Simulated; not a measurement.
AlN (space group F-43m, No. 216). Coordinates: the input geometry of an electronic-structure calculation (not necessarily at equilibrium).

```
Al N
1.0
     4.36975    0.00000    0.00000
     0.00000    4.36975    0.00000
     0.00000    0.00000    4.36975
Al N
4 4
Direct
  0.00000 0.00000 0.00000
  0.00000 0.50000 0.50000
  0.50000 0.00000 0.50000
  0.50000 0.50000 0.00000
  0.25000 0.25000 0.25000
  0.25000 0.75000 0.75000
  0.75000 0.25000 0.75000
  0.75000 0.75000 0.25000
```

Describe how the polyhedra about Al are linked (bonds: Al–N below 2.1 Å).

Al: AlN4 tetrahedron, sharing corners with twelve neighbours.

They form a three-dimensional framework of corner-sharing tetrahedra.

Centre to centre across a shared corner: 3.09 Å.

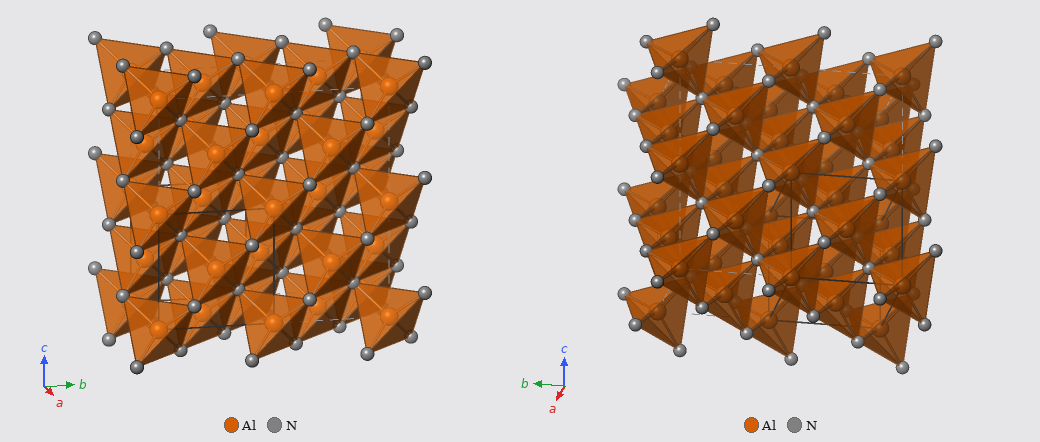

Polyhedra are drawn about Al (bonds: Al–N below 2.1 Å); other atoms are plain spheres. Two views of the same piece.

Timing: the run behind this (2 atoms in its input) needed 49 s (wall time) on one NVIDIA H100 GPU, with 4 threads of AMD EPYC 7R13 (Zen 3). The host was shared, and the program was a development build.
